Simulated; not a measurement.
# Run report: Ga15BO24 (charge −1), single-point calculation (part 2 of 2)

Continued. System: Ga15BO24 (defect cell, 40 atoms in the cell, total charge −1). Method: DFT PBE, scalar-relativistic, plane waves, PAW, spin-polarised; cutoff 420 eV, 2×2×1 k-mesh, Gaussian smearing of 0.05 eV, collinear spins. The structure derives from an entry of the Crystallography Open Database.

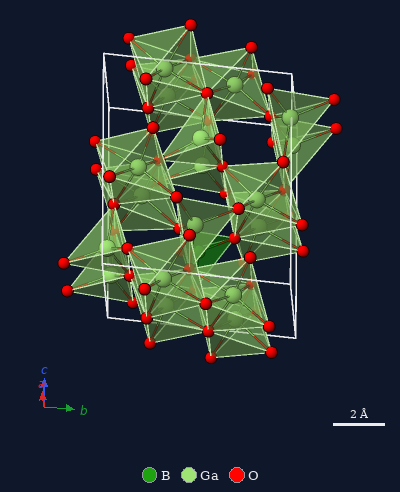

Fig. 1: The structure as given in the input (polyhedral view of the cell of the calculation, seen at an oblique angle; polyhedra are completed across the faces of the cell).

## Output, continued
```
  k-point 1 ↑: bands = ["-10.8233", "-10.6989", "-10.3621", "-10.3015", "-10.1192", "-9.9715", "-9.8878", "-9.8047", "-9.7383", "-9.6980", "-9.6573", "-9.5822", "-9.4606", "-9.4317", "-9.4209", "-9.3533", "-9.3370", "-9.2945", "-9.2541", "-9.1646", "-9.1034", "-9.0236", "-8.8443", "-8.7579", "-5.1601", "-5.1565", "-5.1181", "-5.1082", "-5.0894", "-5.0674", "-5.0385", "-5.0303", "-5.0250", "-5.0091", "-4.9987", "-4.9963", "-4.9903", "-4.9812", "-4.9556", "-4.9499",
      "-4.9244", "-4.9175", "-4.9092", "-4.8985", "-4.8904", "-4.8880", "-4.8774", "-4.8727", "-4.8646", "-4.8611", "-4.8532", "-4.8402", "-4.8366", "-4.8259", "-4.8179", "-4.8000", "-4.7962", "-4.7798", "-4.7715", "-4.7623", "-4.7509", "-4.7485", "-4.7401", "-4.7232", "-4.7099", "-4.7077", "-4.6976", "-4.6931", "-4.6899", "-4.6839", "-4.6826", "-4.6664", "-4.6576", "-4.6500", "-4.6407", "-4.6312", "-4.6300", "-4.6250", "-4.6158", "-4.6097",
      "-4.6047", "-4.5997", "-4.5965", "-4.5814", "-4.5801", "-4.5685", "-4.5660", "-4.5020", "-4.4539", "-4.3755", "-4.2881", "-4.1896", "-4.1463", "-4.1021", "-4.0101", "-3.9793", "-3.9558", "-3.8213", "-3.8182", "0.7369", "1.0398", "1.1140", "1.2250", "1.4545", "1.6476", "1.7437", "1.9039", "2.0026", "2.0754", "2.1065", "2.2889", "2.8220", "2.8798", "2.9773", "3.1816", "3.3448", "3.7004", "3.8981", "3.9556", "4.0798",
      "4.1977", "4.3051", "4.4138", "4.4833", "4.5899", "4.6568", "4.6790", "4.8364", "4.9181", "4.9679", "5.0230", "5.1319", "5.3081", "5.3475", "5.4045", "5.4853", "5.6185", "5.7155", "5.7753", "5.9341", "6.0004", "6.0320", "6.0389", "6.0526", "6.1738", "6.3007", "6.4589", "6.4863", "6.5363", "6.5607", "6.6029", "6.6582", "6.7511", "6.8170", "6.8693", "6.9113", "6.9926", "7.0574", "7.0998", "7.1388",
      "7.1722", "7.1958", "7.2281", "7.2881", "7.3385", "7.4815", "7.5118", "7.5938", "7.7787", "7.8671", "7.9218", "11.8172", "11.9384", "12.9404", "13.3583", "13.5339", "13.5878", "13.9181", "14.2065", "14.2433", "14.3257", "14.5414", "14.6043", "14.9751", "15.1377", "15.4919", "15.5955", "15.6909", "15.8754", "16.0818", "16.1687", "16.3545", "16.4370", "16.5301", "16.9289", "16.9942", "17.0814", "17.3407", "17.5033", "17.7344",
      "18.1262", "18.4581", "18.5822", "18.8651", "19.1425", "19.2590", "19.3133", "19.4842", "19.5703", "19.6873", "19.7537", "19.7887"]
  k-point 2 ↑: bands = ["-10.6381", "-10.5989", "-10.2535", "-10.2006", "-10.0990", "-10.0596", "-10.0271", "-9.8094", "-9.7943", "-9.7383", "-9.6536", "-9.5831", "-9.5521", "-9.5108", "-9.4319", "-9.4163", "-9.3518", "-9.3302", "-9.2612", "-9.1951", "-9.0795", "-9.0316", "-8.8632", "-8.7533", "-5.1383", "-5.1055", "-5.1022", "-5.0961", "-5.0678", "-5.0460", "-5.0337", "-5.0271", "-5.0091", "-5.0078", "-5.0012", "-4.9930", "-4.9847", "-4.9708", "-4.9532", "-4.9425",
      "-4.9357", "-4.9158", "-4.9108", "-4.9070", "-4.9001", "-4.8848", "-4.8814", "-4.8669", "-4.8507", "-4.8473", "-4.8416", "-4.8238", "-4.8122", "-4.8094", "-4.8005", "-4.8002", "-4.7977", "-4.7831", "-4.7773", "-4.7658", "-4.7591", "-4.7560", "-4.7468", "-4.7417", "-4.7324", "-4.7259", "-4.7196", "-4.7148", "-4.7014", "-4.6963", "-4.6926", "-4.6875", "-4.6792", "-4.6726", "-4.6661", "-4.6606", "-4.6518", "-4.6466", "-4.6434", "-4.6327",
      "-4.6201", "-4.6127", "-4.6082", "-4.5767", "-4.5299", "-4.4710", "-4.4267", "-4.4162", "-4.4055", "-4.3976", "-4.3716", "-4.2704", "-4.2643", "-4.1537", "-4.0979", "-4.0101", "-3.9716", "-3.8862", "-3.8747", "0.8845", "1.2526", "1.6822", "1.8000", "1.9212", "2.0507", "2.0929", "2.1809", "2.2077", "2.3499", "2.5573", "2.6114", "2.8144", "2.8964", "3.0500", "3.1136", "3.4698", "3.5870", "3.7162", "3.8286", "3.9240",
      "4.0341", "4.1895", "4.2584", "4.3652", "4.4036", "4.5248", "4.5916", "4.7239", "4.7906", "4.9000", "4.9189", "5.0035", "5.0281", "5.1331", "5.1852", "5.2522", "5.3493", "5.4027", "5.5548", "5.6062", "5.6947", "5.7047", "5.8041", "5.8613", "5.9450", "6.0096", "6.1236", "6.2844", "6.3702", "6.3896", "6.4910", "6.6154", "6.6379", "6.7264", "6.7613", "6.8732", "6.9302", "6.9703", "6.9776", "7.1463",
      "7.1712", "7.2281", "7.2553", "7.2759", "7.4105", "7.4565", "7.5437", "7.7563", "7.8071", "7.8761", "7.9114", "12.4519", "12.5870", "13.6149", "13.8719", "13.9117", "14.0529", "14.1934", "14.3701", "14.4411", "14.5164", "14.5532", "14.9978", "15.1106", "15.4138", "15.5975", "16.1634", "16.2718", "16.4412", "16.4894", "16.5744", "16.7868", "17.0448", "17.1763", "17.2682", "17.4756", "17.6265", "17.9013", "18.0083", "18.1530",
      "18.2887", "18.3096", "18.3917", "18.4053", "18.4719", "18.5279", "18.8744", "18.9339", "19.0211", "19.1838", "19.2893", "19.3677"]
  k-point 3 ↓: bands = ["-10.5357", "-10.4932", "-10.3413", "-10.2621", "-10.1488", "-10.0470", "-10.0025", "-9.9425", "-9.9074", "-9.7225", "-9.6727", "-9.6198", "-9.5412", "-9.4362", "-9.3985", "-9.3643", "-9.3292", "-9.3027", "-9.2657", "-9.2052", "-9.0693", "-9.0246", "-8.8534", "-8.7481", "-5.1380", "-5.1078", "-5.1026", "-5.0947", "-5.0711", "-5.0517", "-5.0365", "-5.0228", "-5.0065", "-4.9983", "-4.9967", "-4.9903", "-4.9853", "-4.9712", "-4.9674", "-4.9510",
      "-4.9397", "-4.9281", "-4.9192", "-4.9067", "-4.9027", "-4.8893", "-4.8727", "-4.8678", "-4.8551", "-4.8357", "-4.8318", "-4.8245", "-4.8172", "-4.8073", "-4.8029", "-4.7995", "-4.7926", "-4.7877", "-4.7770", "-4.7635", "-4.7624", "-4.7592", "-4.7467", "-4.7382", "-4.7284", "-4.7206", "-4.7154", "-4.7139", "-4.7055", "-4.7016", "-4.6968", "-4.6866", "-4.6854", "-4.6767", "-4.6653", "-4.6603", "-4.6539", "-4.6495", "-4.6443", "-4.6216",
      "-4.6131", "-4.6064", "-4.6007", "-4.5871", "-4.5743", "-4.5314", "-4.4728", "-4.4127", "-4.3636", "-4.2983", "-4.2630", "-4.2191", "-4.1610", "-4.1536", "-4.1300", "-4.0733", "-4.0310", "-3.9174", "-3.9007", "0.8791", "1.3280", "1.4984", "1.6907", "1.8434", "1.9812", "2.1646", "2.2521", "2.3457", "2.4165", "2.6282", "2.7904", "2.8524", "2.9902", "3.2597", "3.3825", "3.4915", "3.5670", "3.7836", "3.8087", "3.8554",
      "3.9477", "3.9964", "4.0844", "4.2394", "4.3351", "4.4009", "4.4482", "4.5342", "4.6038", "4.6798", "4.7144", "4.7708", "4.9424", "4.9792", "5.0393", "5.0661", "5.2352", "5.3577", "5.5225", "5.5587", "5.6509", "5.7960", "5.8904", "5.9744", "6.0183", "6.1599", "6.3250", "6.4257", "6.4553", "6.6471", "6.7159", "6.7324", "6.7363", "6.8734", "6.8981", "6.9480", "6.9785", "7.0247", "7.1055", "7.1504",
      "7.1713", "7.2611", "7.3156", "7.3601", "7.4357", "7.5223", "7.5799", "7.7194", "7.7527", "7.8886", "7.9044", "12.7074", "12.8176", "13.4057", "13.5147", "13.7473", "13.8262", "13.9346", "14.0773", "14.2395", "14.4291", "14.6004", "15.0838", "15.0911", "15.5627", "15.6618", "16.3406", "16.3781", "16.5352", "16.6789", "16.8724", "16.9540", "17.0495", "17.2296", "17.3215", "17.4213", "17.4722", "17.6583", "17.7755", "17.8651",
      "17.9837", "18.1326", "18.1413", "18.1984", "18.5285", "18.5984", "18.6593", "18.7063", "18.7856", "19.0953", "19.2590", "19.3083"]
--- Löwdin populations: 40 sites ---
  site symbol       q [e]    m [muB]
     0      B      2.4272    -0.0000
     1     Ga     12.0101     0.0000
     2     Ga     11.9895    -0.0000
     3     Ga     12.0111     0.0000
     4     Ga     11.9816     0.0000
     5     Ga     11.9885    -0.0000
     6     Ga     11.9988     0.0000
     7     Ga     11.9942    -0.0000
     8     Ga     12.0140     0.0000
     9     Ga     12.0198     0.0000
    10     Ga     12.0187     0.0000
    11     Ga     12.0196     0.0000
    12     Ga     12.0161     0.0000
    13     Ga     12.0217     0.0000
    14     Ga     12.0090     0.0000
    15     Ga     12.0260     0.0000
    16      O      6.6682     0.0000
    17      O      6.6785     0.0000
    18      O      6.5628    -0.0000
    19      O      6.6573    -0.0000
    20      O      6.6623     0.0000
    21      O      6.6630     0.0000
    22      O      6.6633    -0.0000
    23      O      6.6684    -0.0000
    24      O      6.5622    -0.0000
    25      O      6.6393    -0.0000
    26      O      6.6380     0.0000
    27      O      6.6532    -0.0000
    28      O      6.6372    -0.0000
    29      O      6.6393     0.0000
    30      O      6.6447    -0.0000
    31      O      6.6371     0.0000
    32      O      6.6603    -0.0000
    33      O      6.6614    -0.0000
    34      O      6.6582    -0.0000
    35      O      6.6588    -0.0000
    36      O      6.6657    -0.0000
    37      O      6.6638    -0.0000
    38      O      6.5536    -0.0000
    39      O      6.5542    -0.0000
  spilling = 0.003216 (of n_electrons = 343.000000)
--- Bader charges: 40 sites ---
  site symbol  charge [e]  shift [e]    m [muB]
     0      B      2.3050     0.0006     0.0000
     1     Ga      1.7959     0.0136     0.0000
     2     Ga      1.8068     0.0120     0.0000
     3     Ga      1.7966     0.0135     0.0000
     4     Ga      1.8280     0.0151     0.0000
     5     Ga      1.8280     0.0143     0.0000
     6     Ga      1.8165     0.0154     0.0000
     7     Ga      1.8241     0.0142     0.0000
     8     Ga      1.8882     0.0103     0.0000
     9     Ga      1.8781     0.0105     0.0000
    10     Ga      1.8845     0.0099     0.0000
    11     Ga      1.8845     0.0108     0.0000
    12     Ga      1.8975     0.0107     0.0000
    13     Ga      1.8692     0.0099     0.0000
    14     Ga      1.9022     0.0113     0.0000
    15     Ga      1.8638     0.0097     0.0000
    16      O     -1.2771     0.0078     0.0000
    17      O     -1.2828     0.0077     0.0000
    18      O     -1.4110     0.0030     0.0000
    19      O     -1.2627     0.0091     0.0000
    20      O     -1.2648     0.0083     0.0000
    21      O     -1.2759     0.0081     0.0000
    22      O     -1.2684     0.0093     0.0000
    23      O     -1.2728     0.0092     0.0000
    24      O     -1.3993     0.0019     0.0000
    25      O     -1.2677     0.0067     0.0000
    26      O     -1.2710     0.0076     0.0000
    27      O     -1.2728     0.0063     0.0000
    28      O     -1.2722     0.0075     0.0000
    29      O     -1.2733     0.0073     0.0000
    30      O     -1.2793     0.0067     0.0000
    31      O     -1.2718     0.0074     0.0000
    32      O     -1.2770     0.0099     0.0000
    33      O     -1.2786     0.0097     0.0000
    34      O     -1.2789     0.0103     0.0000
    35      O     -1.2803     0.0105     0.0000
    36      O     -1.2759     0.0090     0.0000
    37      O     -1.2821     0.0095     0.0000
    38      O     -1.3872     0.0041     0.0000
    39      O     -1.3857     0.0038     0.0000
  estimated error of the sums over rays = 5.0e-4 e
```

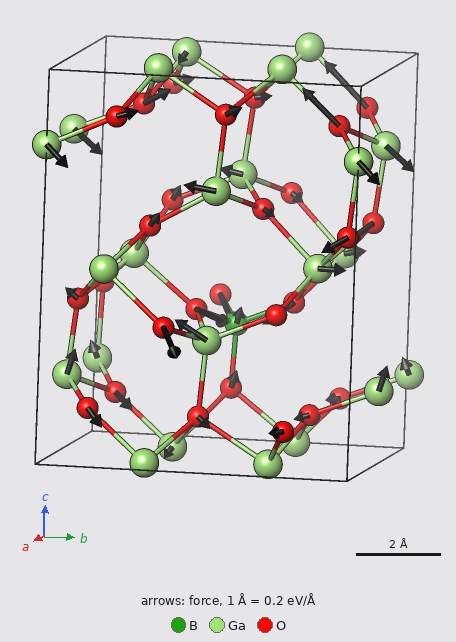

Fig. 2: Forces on the atoms as black arrows (ball-and-stick view of the cell of the calculation, seen slightly off an axis). The largest act on O37 (0.31 eV/Å); O40 (0.29 eV/Å); O39 (0.27 eV/Å); O38 (0.26 eV/Å), among others. Atoms are counted from 1 in the order of the input and aren't labelled in the picture. 

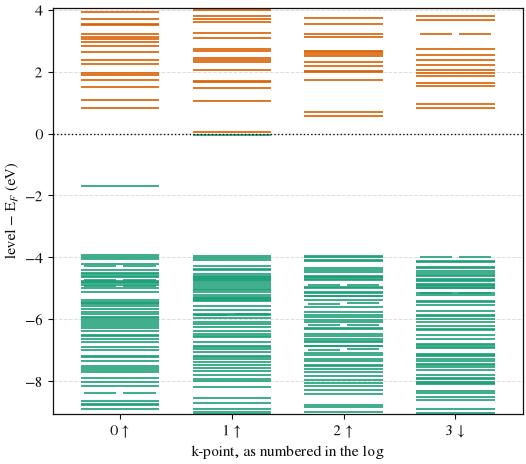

Fig. 3: Kohn–Sham levels near the Fermi level (dotted) at the few k-points that the log prints; levels within 0.02 eV of each other stand side by side. The system is metallic on the full mesh.

This output came from the following input.

## Input file
```yaml
crystal:
  lattice:
    - [0.0, -6.0742, -1.0e-06]
    - [4.721011, 1.51855, 5.630009]
    - [-7.492989, 1.51855, 5.630009]
  atoms:
    - { symbol: B, position: [0.1992382641, 0.4861440498, 0.309933421], spin: 0.2 }
    - { symbol: Ga, position: [0.4457544528, 0.9874814999, 0.8022455428] }
    - { symbol: Ga, position: [0.6984533012, 0.4814651391, 0.3088075629] }
    - { symbol: Ga, position: [0.9520482036, 0.9918442341, 0.8052042563] }
    - { symbol: Ga, position: [0.0522721458, 0.0184080532, 0.1905595026] }
    - { symbol: Ga, position: [0.3002359601, 0.5061052817, 0.6968867061] }
    - { symbol: Ga, position: [0.551549185, 0.0116236292, 0.1905609817] }
    - { symbol: Ga, position: [0.8034715356, 0.5127391396, 0.6970837581] }
    - { symbol: Ga, position: [0.0800121964, 0.8022884427, 0.4906388601] }
    - { symbol: Ga, position: [0.3335358297, 0.318812849, 1.0018459763] }
    - { symbol: Ga, position: [0.5716242847, 0.8063426914, 0.494277504] }
    - { symbol: Ga, position: [0.8299112718, 0.3191897706, 1.0029512275] }
    - { symbol: Ga, position: [0.1748909106, 0.683801735, 0.0159391438] }
    - { symbol: Ga, position: [0.4140152189, 0.1885869786, 0.4932088058] }
    - { symbol: Ga, position: [0.6733757738, 0.6873210176, 0.0021794354] }
    - { symbol: Ga, position: [0.9269029175, 0.1849436352, 0.4962313261] }
    - { symbol: O, position: [0.03019405, 0.2266814455, 0.8930051296] }
    - { symbol: O, position: [0.5294973673, 0.2234376289, 0.8836298859] }
    - { symbol: O, position: [0.2656395753, 0.6796506729, 0.3767909712], spin: 0.2 }
    - { symbol: O, position: [0.775189691, 0.7145911239, 0.389472164] }
    - { symbol: O, position: [0.2230682882, 0.2714181331, 0.6163306457] }
    - { symbol: O, position: [0.7206406341, 0.2910228018, 0.593448311] }
    - { symbol: O, position: [0.4789567844, 0.7798490429, 0.1141945237] }
    - { symbol: O, position: [0.9700358212, 0.7845662788, 0.113585084] }
    - { symbol: O, position: [0.1516161842, 0.4670029145, 0.1424803732], spin: 0.2 }
    - { symbol: O, position: [0.3879415979, 0.9458000417, 0.6000544155] }
    - { symbol: O, position: [0.6414276956, 0.4519938955, 0.1098947825] }
    - { symbol: O, position: [0.8873873148, 0.9548311594, 0.6056707548] }
    - { symbol: O, position: [0.110382291, 0.0389655503, 0.3894924422] }
    - { symbol: O, position: [0.3569236816, 0.5461367819, 0.8976098466] }
    - { symbol: O, position: [0.6064085186, 0.048040734, 0.3881373987] }
    - { symbol: O, position: [0.866150491, 0.5466001914, 0.8974485901] }
    - { symbol: O, position: [0.0669302845, 0.6238339835, 0.6350161104] }
    - { symbol: O, position: [0.5631855429, 0.6230104126, 0.6367227074] }
    - { symbol: O, position: [0.3169358759, 0.1267082235, 0.1308909048] }
    - { symbol: O, position: [0.8137126368, 0.1285797257, 0.1325878373] }
    - { symbol: O, position: [0.1878395962, 0.8774257786, 0.8722320972] }
    - { symbol: O, position: [0.6874865576, 0.8790834855, 0.8679770955] }
    - { symbol: O, position: [0.3996982451, 0.3916058535, 0.3593161595], spin: 0.2 }
    - { symbol: O, position: [0.97735796, 0.3914457745, 0.3608978984], spin: 0.2 }
magnetization:
  spin_polarized: true
total_charge: -1
basis:
  ecutwfc: 420
  fft_grid_basis: typed
kpoints:
  mp_grid: { grid: [2, 2, 1] }
hamiltonian:
  xc: pbe
  pseudopotentials: { kind: paw }
scf:
  occupations: { method: gaussian, width: 0.05 }
output:
  forces: true
  stress: false
  eigenvalues: true
  bader: true
  write_density: true
  volumetric_format: npy
  populations: true
```

Launch command:
```bash
dft run input.yaml --threads 4 --pin off --max-ram 10240MiB --backend cpu --events-out ev --progress --plain --runs-dir out
```

## Summary

- outcome: converged
- electrons treated: 343
- free energy: −70522.1636 eV
- Fermi energy: 11.878 eV
- gap on the k-point mesh: none (metallic)
- net moment of the cell: 0.00 μB
- integrated absolute moment: 0.00 μB
- largest force (length of the vector): 0.308 eV/Å
- hardware: 4 threads of AMD EPYC (Zen 3), 64 GiB of memory available, shared host
- wall time: 2.3 min (CPU time 9.3 min)
- peak memory: 2 GiB

## Notes

Warnings of the run: some starting moments were not kept. The k-point mesh is coarse for a cell of this size, so the results may not be converged.
